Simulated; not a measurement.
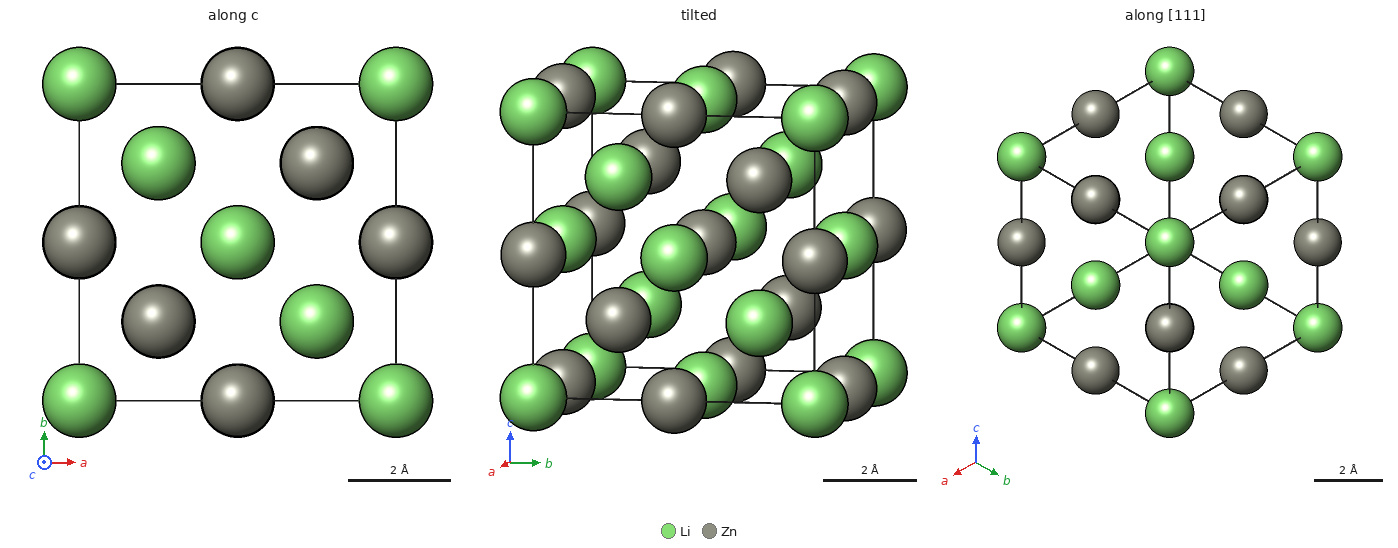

The crystal in a spheres-only representation, seen along the c axis, slightly off an axis and along [111]. The frame is the conventional unit cell; atoms at its boundary are shown with their periodic copies. Cell: a = 6.222 Å, b = 6.222 Å, c = 6.222 Å, α = 90.00°, β = 90.00°, γ = 90.00°.

In words:

- The stoichiometry is LiZn.
- The atoms follow space group Fd-3m (No. 227); the Bravais lattice is face-centred cubic.
- In the cell are 8 Li, 8 Zn, which makes 8 formula units.
- The coordination shell of Li holds four Li and four Zn in a cubic arrangement (about 2.7 Å to Li, 2.7 Å to Zn). Around each Zn lie four Li and four Zn in a cubic arrangement (about 2.7 Å to Li, 2.7 Å to Zn).

Provenance: a structure as deposited in the Crystallography Open Database. Earlier steps of the study may have refined or changed the cell and positions. A calculation with the program used it as input.

Run time: a run of the PBEsol single point behind this (4 atoms in its input) took 1.8 s of wall time on one thread of Arm Neoverse V1, with a peak memory of 0.28 GiB. The host was shared with other jobs. The program was a development build.
